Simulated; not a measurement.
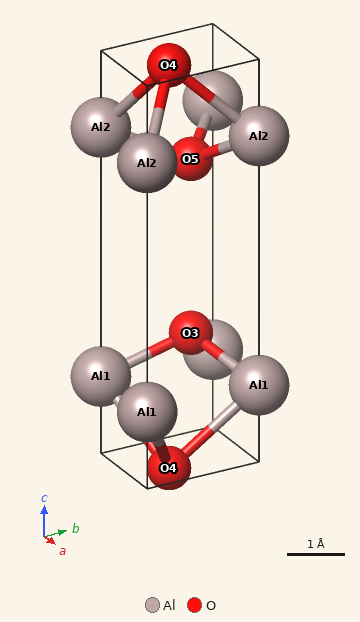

*The structure as given in the input (ball-and-stick view of the cell of the calculation, seen slightly off an axis; atoms are numbered from 1 in the order of the input).*

Near neighbours in the crystal (not all of them lie inside the picture): Al has 6 O at 1.79 to 2.16 Å; O has 3 Al at 1.79 Å; O has 6 Al at 2.16 Å.

Al2O3: geometry relaxation

- system: Al2O3 (P-6m2, 5 atoms in the cell)
- method: DFT PBE+D3(BJ), scalar-relativistic, plane waves, PAW, PAW set soft_1, no spin polarisation

The structure derives from a Materials Project entry. Figures and captions count atoms from 1; the log counts them from 0 in places.

**What the program printed**
```
Engine: dft, aarch64-unknown-linux-gnu
Pseudopotentials: kind: paw
Pseudopotential: Al, paw, valence charge 3, recommended cutoff 420 eV (normal), [file]
Pseudopotential: O, paw, valence charge 6, recommended cutoff 420 eV (normal), [file]
Functional definition: PBE
  parameter kappa = 0.804
  parameter beta = 0.06672455060314922
  exchange = pbe_x(kappa = kappa, mu = beta*pi^2/3)
  correlation = pbe_c(beta = beta)
Crystal: 5 atoms, lattice volume = 51.946 Å³
Basis set: ecut = 520 eV, 1419 PW (Γ), exchange–correlation on 48×48×120 points (8 copies of the dense FFT grid, shifted against one another)
Bands: 17, of which v1, the nominal top of the filled ones, is band 12 counted from 1 (11 counted from 0)
Symmetry: 12 space group operations
Space group: P-6m2 (ITA 187), of the structure as read, at distance tolerance 3.7e-5 Å
k-points: 36 of 324 (time reversal used)
Non-local potential: Al, projectors of the file, l = 0: 2, l = 1: 2, l = 2: 1
Non-local potential: O, projectors of the file, l = 0: 2, l = 1: 2, l = 2: 1
PAW form: soft (Blöchl's): semilocal exchange-correlation on the pseudo side does not see the compensation charge
PAW one-centre angular grid: Al, 110 points (default); XC on 64 Gauss nodes
PAW one-centre angular grid: O, 110 points (default); XC on 64 Gauss nodes
Initial density: superposition of atomic densities (chi_scale 0.1, normalization cell, long waves kept (reshape's long-wave potential 0.20 eV rms))
Initial wavefunctions: pseudopotential atomic-orbital guess
Functional: x = pbe(κ = 0.804, μ = 0.2195149727645171), c = pbe(β = 0.06672455060314922)
SCF iter   1: F=—  HF=-2786.834991 eV  |F-HF|=—  |Δ(HF+E_count)|=         —  Δρ=1.21e-1  dr2=7.50e0  ethr=3.10e-3  ⟨swp⟩=6.4  Hψ=3689  notcnv=0
preconditioner: auto → none  [insulator: Δε(μ)=5.849 eV  Ē_g=17.340 eV  σ=0.020 eV  W_gap=1.00  n_scr=4 (ndim 8)  ℏωp=25.2 eV  f_vac=0.009  D(μ)=0.00/eV (n_scr^D=0)  ε∞_Penn≈3.1]
SCF iter   2: F=—  HF=-2784.816376 eV  |F-HF|=—  |Δ(HF+E_count)|=    2.02e0  Δρ=3.29e-2  dr2=3.84e-1  ethr=3.10e-3  ⟨swp⟩=3.1  Hψ=1605  notcnv=0  defer=36
SCF iter   3: F=—  HF=-2784.764637 eV  |F-HF|=—  |Δ(HF+E_count)|=   5.17e-2  Δρ=1.23e-2  dr2=5.17e-2  ethr=1.60e-3  ⟨swp⟩=2.4  Hψ=897  notcnv=0  defer=36
SCF iter   4: F=—  HF=-2784.767149 eV  |F-HF|=—  |Δ(HF+E_count)|=   2.51e-3  Δρ=1.66e-3  dr2=1.33e-3  ethr=2.15e-4  ⟨swp⟩=3.4  Hψ=1135  notcnv=0  defer=36
SCF iter   5: F=—  HF=-2784.766951 eV  |F-HF|=—  |Δ(HF+E_count)|=   1.98e-4  Δρ=4.75e-4  dr2=7.39e-5  ethr=5.56e-6  ⟨swp⟩=2.0  Hψ=1048  notcnv=0  defer=36
SCF iter   6: F=—  HF=-2784.766972 eV  |F-HF|=—  |Δ(HF+E_count)|=   2.19e-5  Δρ=1.29e-4  dr2=2.80e-6  ethr=3.08e-7  ⟨swp⟩=2.0  Hψ=931  notcnv=0  defer=36
SCF iter   7: F=-2784.766976 eV  HF=-2784.766976 eV  |F-HF|=3.62e-8  |Δ(HF+E_count)|=   3.08e-6  Δρ=1.35e-5  dr2=3.68e-8  ethr=4.17e-10  ⟨swp⟩=14.6  Hψ=5558  notcnv=0
SCF 1 converged in 7 iterations: F = -2784.766976 eV  dr2 = 3.68e-8
  greatest PAW one-centre occupation: 0.861 electrons in one spin orbital (limit 2), on the O atom at site 4 (counted from 0), in its partial waves of l = 0
relax step   1: F+E_penalty+E_count = -2784.76697560 eV  Δ(F+E_penalty+E_count) = +0.000e0 eV  max|allowed force component| = 1.052e-3 eV/Å  Δτ_max = 0.0000 Å  P = +0.014 GPa  Ω = 51.946 Å³  (7 SCF iters, dr2 threshold 1.00e-7 eV, accepted)
Initial density: handed on by an earlier stage of this run
Initial wavefunctions: pseudopotential atomic-orbital guess (no wavefunctions were taken with the density)
iter 1 solved again at ethr=1.78e-7 eV; its pass at ethr=3.10e-3 eV (dr2=4.26e-5 eV) is discarded
SCF iter   1: F=—  HF=-2784.766971 eV  |F-HF|=—  |Δ(HF+E_count)|=         —  Δρ=1.37e-5  dr2=3.60e-8  ethr=1.78e-7  ⟨swp⟩=3.2  Hψ=5609  notcnv=0
preconditioner: auto → none  [insulator: Δε(μ)=4.577 eV  Ē_g=16.317 eV  σ=0.020 eV  W_gap=1.00  n_scr=4 (ndim 8)  ℏωp=25.2 eV  f_vac=0.095  D(μ)=0.00/eV (n_scr^D=0)  ε∞_Penn≈3.4]
SCF iter   2: F=—  HF=-2784.766976 eV  |F-HF|=—  |Δ(HF+E_count)|=   4.86e-6  Δρ=6.39e-6  dr2=7.93e-9  ethr=1.50e-10  ⟨swp⟩=3.0  Hψ=1295  notcnv=0
SCF iter   3: F=—  HF=-2784.766976 eV  |F-HF|=—  |Δ(HF+E_count)|=   1.59e-8  Δρ=3.94e-6  dr2=7.54e-9  ethr=3.31e-11  ⟨swp⟩=2.3  Hψ=1091  notcnv=0
SCF iter   4: F=—  HF=-2784.766976 eV  |F-HF|=—  |Δ(HF+E_count)|=  9.35e-10  Δρ=8.87e-7  dr2=2.65e-10  ethr=3.14e-11  ⟨swp⟩=2.2  Hψ=906  notcnv=0
SCF iter   5: F=-2784.766976 eV  HF=-2784.766976 eV  |F-HF|=9.09e-12  |Δ(HF+E_count)|=  3.91e-11  Δρ=1.45e-7  dr2=7.38e-12  ethr=1.00e-12  ⟨swp⟩=5.4  Hψ=3465  notcnv=0
SCF 2 converged in 5 iterations: F = -2784.766976 eV  dr2 = 7.38e-12
relax step   2: F+E_penalty+E_count = -2784.76697561 eV  Δ(F+E_penalty+E_count) = -8.908e-9 eV  max|allowed force component| = 9.870e-4 eV/Å  Δτ_max = 0.0000 Å  P = +0.014 GPa  Ω = 51.946 Å³  stress off target by 2.50e-2 GPa  SCF on the basis re-selected at this cell (its energy is not comparable with the rows above)  (5 SCF iters)
```

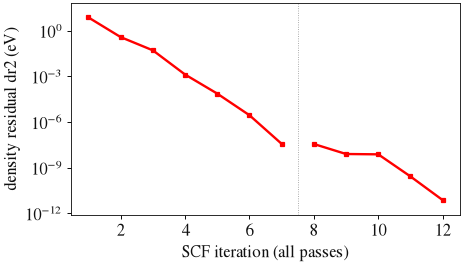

*Convergence of the self-consistent field: density residual dr2 against the SCF iteration. The dotted lines part the SCF passes of the relaxation: geometry steps, rejected trials and re-solves on a re-selected basis.*

The passes take 7 and 5 iterations.

```
basis re-selected at this cell: Δ(F+E_penalty+E_count) = -8.908e-9 eV, ΔP = -0.001 GPa vs the last step (what re-selecting the basis moved, of the pressure what is left beyond the Pulay correction that the steps carried, after the strain that the cell walked since its last selection, with what the two solves' SCF thresholds leave and, on support functions, any second-order correction that the steps lacked; it is no measure of the basis error at this ecutwfc). This SCF's stress stands 2.50e-2 GPa from its target on what of the cell is left free (relax.cell.stress_tol is 5.00e-2 GPa) and its largest allowed force component is 9.87e-4 eV/Å (relax.f_tol is 5.00e-3 eV/Å): within both
SCF converged after 5 iterations
Free energy (F): -2784.766976 eV
Harris-Foulkes:  -2784.766976 eV  (|F-HF|=9.09e-12)
Internal energy: -2784.766976 eV  (E = F + TS)
E sigma→0 (E₀):  -2784.766976 eV
Fermi energy:    7.356739 eV
--- Per-component energies (eV) ---
  E_band       = -31.130005
  E_kinetic    = 566.085013
  E_local      = -1345.066800  (includes V_loc(G=0)·N_el)
  E_nonlocal   = 176.064824
  E_hartree    = 524.666967
  E_xc         = -294.871568
  E_vxc        = -338.709928  (∫ρ·V_xc dr)
  E_paw        = -1428.509609  (= ΣΔE_a)
  E_vpaw       = -138.837625  (= ΣTr[D̂ρ^β])
  E_aug_tail   = 0.000645  (compensation charges beyond the density's cutoff)
  E_ewald      = -982.164520
  E_disp       = -0.971927  (pairwise vdW)
  E_smearing   = -0.000000  (= −TS)
  E_closure    = -0.000000  (closes the sum)
  Σ components = -2784.766976   (vs F -2784.766976, Δ=0.00e0)
--- Forces (eV/Å), atoms counted from 1 ---
  atom   1  Al     0.00000000    -0.00000000    -0.00005837
  atom   2  Al    -0.00000000    -0.00000000     0.00005837
  atom   3  O      0.00000000     0.00000000     0.00098703
  atom   4  O      0.00000000    -0.00000000     0.00000000
  atom   5  O      0.00000000     0.00000000    -0.00098703
  max |Σ_I F_I| component: 2.96e-16 eV/Å
--- Stress (GPa, compression-positive) ---
        0.025017       0.000000       0.000000
        0.000000       0.025017       0.000000
        0.000000       0.000000      -0.008403
  P = ⅓ Tr σ = 0.0139 GPa (0.139 kbar)
--- Band table (eV; the first three rows and the last of 36) ---
  k-point 0: bands = ["-13.9342", "-12.8044", "-11.7152", "-0.1133", "2.3946", "3.3814", "3.3814", "3.6630", "3.6630", "4.3002", "4.3002", "4.9554", "9.6454", "12.6388", "13.4442", "16.8583", "18.7801"]
  k-point 1: bands = ["-13.9241", "-12.8354", "-11.6907", "-0.2125", "2.7008", "3.3896", "3.3896", "3.6505", "3.6505", "4.3045", "4.3045", "4.6542", "9.8796", "12.4730", "13.3509", "17.1038", "18.8735"]
  k-point 2: bands = ["-13.9137", "-12.8658", "-11.6672", "-0.3009", "3.1052", "3.3986", "3.3986", "3.6374", "3.6374", "4.2512", "4.3087", "4.3087", "10.1393", "12.2537", "13.2925", "17.3319", "19.0689"]
  k-point 35: bands = ["-11.7046", "-11.6047", "-11.5945", "-0.6440", "-0.2569", "0.7035", "0.8308", "1.0930", "2.0504", "3.4766", "3.5464", "5.0166", "14.4090", "14.6128", "15.6604", "16.9349", "17.4206"]
--- Relaxed structure (1 steps of the walk, 1 accepted, 1 SCFs on fresh bases) ---
  F+E_penalty+E_count = -2784.76697561 eV   max|allowed force component| = 9.870e-4 eV/Å   (the final SCF, on the basis selected at the relaxed cell)
  cell:  # Å, volume = 51.9455 Å³
    - [2.867203918901329, 2.8867650946222213e-11, 0.0]
    - [-1.4336019594756646, 2.483071431584415, 0.0]
    - [0.0, 0.0, 7.2962596973]
  atoms:
    - { symbol: Al, position: [-1.4802973661453342e-17, -2.3684757860264055e-17, 0.1907358529] }
    - { symbol: Al, position: [-1.4802973661453342e-17, -2.3684757860264055e-17, 0.8092641471] }
    - { symbol: O, position: [0.3333333333333333, 0.6666666666666666, 0.2840924954] }
    - { symbol: O, position: [0.6666666666666667, 0.3333333333333333, 0.0] }
    - { symbol: O, position: [0.3333333333333333, 0.6666666666666666, 0.7159075045999999] }
```

**Trajectory as extended XYZ (Å, eV, eV/Å), 2 frames, from step=1 to step=2**
```
5
Lattice="2.8672 0.0000 0.0000 -1.4336 2.4831 0.0000 0.0000 0.0000 7.2963" Properties=species:S:1:pos:R:3:forces:R:3 step=1 energy=-2784.76698 pressure_GPa=0.01
Al    0.0000    0.0000    1.3917    0.0000   0.0000  -0.0001
Al    0.0000    0.0000    5.9046    0.0000   0.0000   0.0001
O     0.0000    1.6554    2.0728    0.0000   0.0000   0.0011
O     1.4336    0.8277    0.0000    0.0000   0.0000   0.0000
O     0.0000    1.6554    5.2234    0.0000   0.0000  -0.0011
5
Lattice="2.8672 0.0000 0.0000 -1.4336 2.4831 0.0000 0.0000 0.0000 7.2963" Properties=species:S:1:pos:R:3:forces:R:3 step=2 energy=-2784.76698 pressure_GPa=0.01
Al    0.0000    0.0000    1.3917    0.0000   0.0000  -0.0001
Al    0.0000    0.0000    5.9046    0.0000   0.0000   0.0001
O     0.0000    1.6554    2.0728    0.0000   0.0000   0.0010
O     1.4336    0.8277    0.0000    0.0000   0.0000   0.0000
O     0.0000    1.6554    5.2234    0.0000   0.0000  -0.0010
```

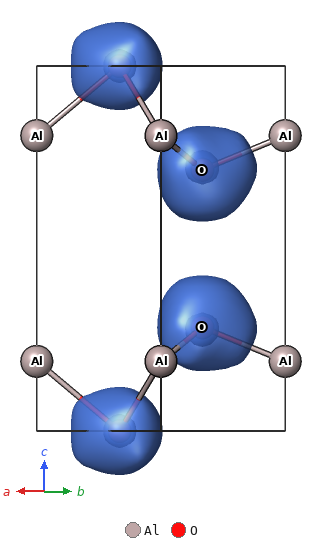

*Isosurface of the ELF at 0.65 (blue), seen along [110]. Only the valence region is drawn (cores and ρ < 0.01 e/Å³ removed). Sticks mark near contacts. The outline is the cell set on symmetry axes.*

Along the contacts the grid gives the following. Al–O (1.79 Å): the ELF is about 0.80 at the midpoint. In a PAW calculation such maps are meaningful between the atoms, not at the nuclei.

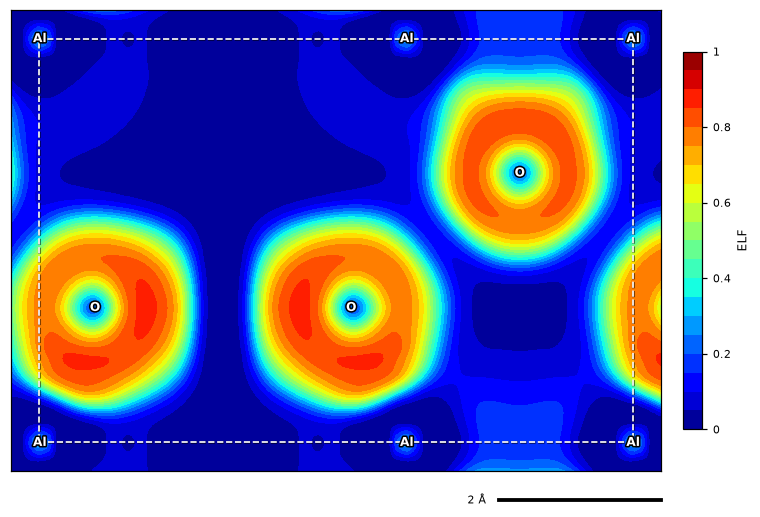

*Electron localisation function on the (110) plane of the conventional cell.*

The section cuts through Al and O sites. Al–O (1.79 Å): the ELF is about 0.80 at the midpoint.

The run was set up as follows.

**The input**
```yaml
crystal:
  lattice:
    - [2.8672039189, 0.0, 0.0]
    - [-1.4336019595, 2.4830714316, 0.0]
    - [0.0, 0.0, 7.2962596973]
  atoms:
    - { symbol: Al, position: [0.0, 0.0, 0.1907358529] }
    - { symbol: Al, position: [0.0, 0.0, 0.8092641471] }
    - { symbol: O, position: [0.3333333333, 0.6666666667, 0.2840924954] }
    - { symbol: O, position: [0.6666666667, 0.3333333333, 0.0] }
    - { symbol: O, position: [0.3333333333, 0.6666666667, 0.7159075046] }
basis:
  ecutwfc: 520.0
kpoints:
  mp_grid: { grid: [9, 9, 4] }
hamiltonian:
  xc: pbe
  pseudopotentials: { kind: paw, paw: { folder: soft_1 } }
  dispersion: d3bj
scf:
  occupations: { method: gaussian, width: 0.02 }
output:
  forces: true
  stress: true
  eigenvalues: true
  write_density: true
  write_potential: true
  elf: true
  volumetric_format: npy
relax:
  adjacent_minimum: "off"
  f_tol: 0.005
  max_steps: 80
  cell: { stress_tol: 0.05 }
```

Run as:
```bash
dft run input.yaml --threads 1 --pin off --max-ram 2048MiB --backend cpu --events-out ev --progress --plain --runs-dir out
```

**Summary**

| quantity | value |
| --- | --- |
| outcome | converged |
| space group (tolerance 0.01 Å) | P-6m2 (187) |
| electrons treated | 24 |
| free energy | −2784.7670 eV |
| Fermi energy | 7.357 eV |
| gap on the k-point mesh | 4.58 eV |
| pressure | 0.01 GPa |
| final volume | 51.95 Å³ |
| largest force (length of the vector) at the end | 0.001 eV/Å |
| final cell | a = 2.867 Å, b = 2.867 Å, c = 7.296 Å, α = 90.00°, β = 90.00°, γ = 120.00° |
| hardware | 1 thread of Arm Neoverse N1, 98 GiB of memory available, shared host |
| wall time | 21 s |
| peak memory | 0.34 GiB |
